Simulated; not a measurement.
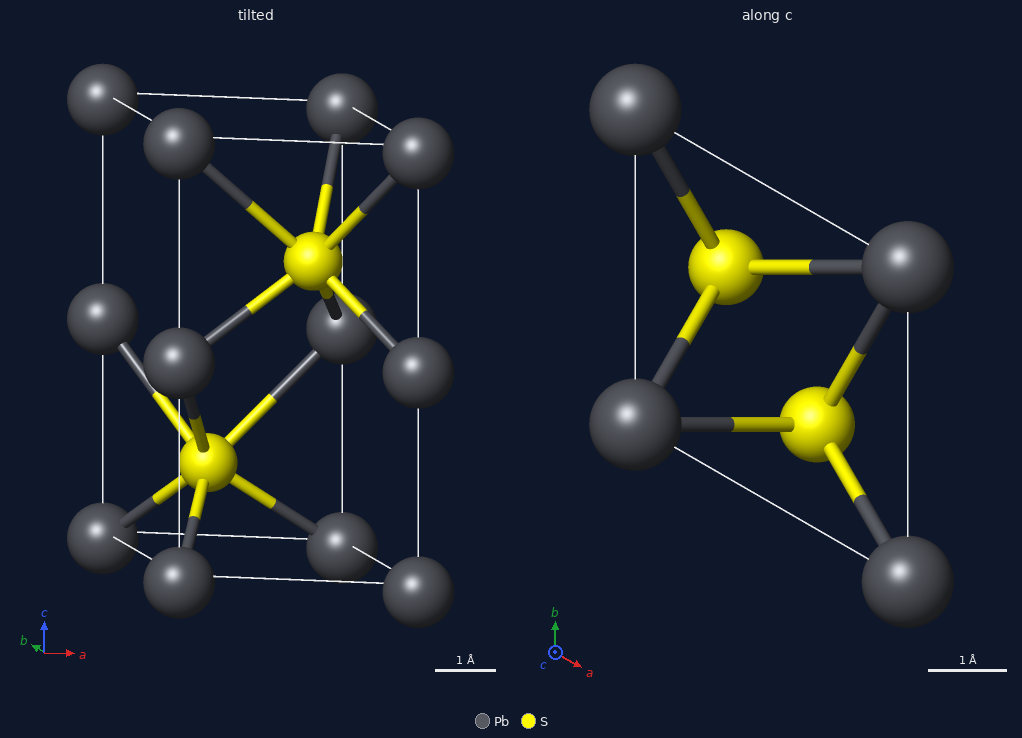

This ball-and-stick model is shown slightly off an axis and along the c axis. The parallelepiped is the conventional unit cell.

PbS, space group P6_3mc (No. 186), a = 4.086 Å, b = 4.086 Å, c = 7.469 Å, α = 90.00°, β = 90.00°, γ = 120.00°. Its origin is a structure listed in the Materials Project. Earlier steps of the study, as a rule a relaxation of our own, may have changed the cell and positions, so they can lie some per cent off the listed ones. A calculation with the program used it as input.

This one geometry was computed with an electronic-structure code (DFT, plane waves, PAW) at three levels of theory: HSE06, r2SCAN and PBE.

How does the band gap change with the level of theory?

Answer. PBE: a gap of 0.39 eV, indirect; r2SCAN: a gap of 0.57 eV, indirect; HSE06: a gap of 0.70 eV, indirect.

Collect the results in a table.

Answer.
| level | cutoff (eV) | k-mesh of the run's cell | gap (eV) | pressure (GPa) |
| --- | --- | --- | --- | --- |
| HSE06 | 420 | 6×6×2 | 0.70 | 0.8 |
| r2SCAN | 500 | 12×12×4 | 0.57 | 1.0 |
| PBE | 420 | 12×12×4 | 0.39 | 1.9 |

Gaps are taken on the k-mesh, the band path or extra points of each run.

Wall times with 4 atoms in the input: PBE single point, 10 s; r2SCAN single point, 25 s; HSE06 single point, 81 s. They ran on 4 threads of Arm Neoverse V1. Each time covers all that its run computed. The hosts were shared with other jobs. The program was a development build.
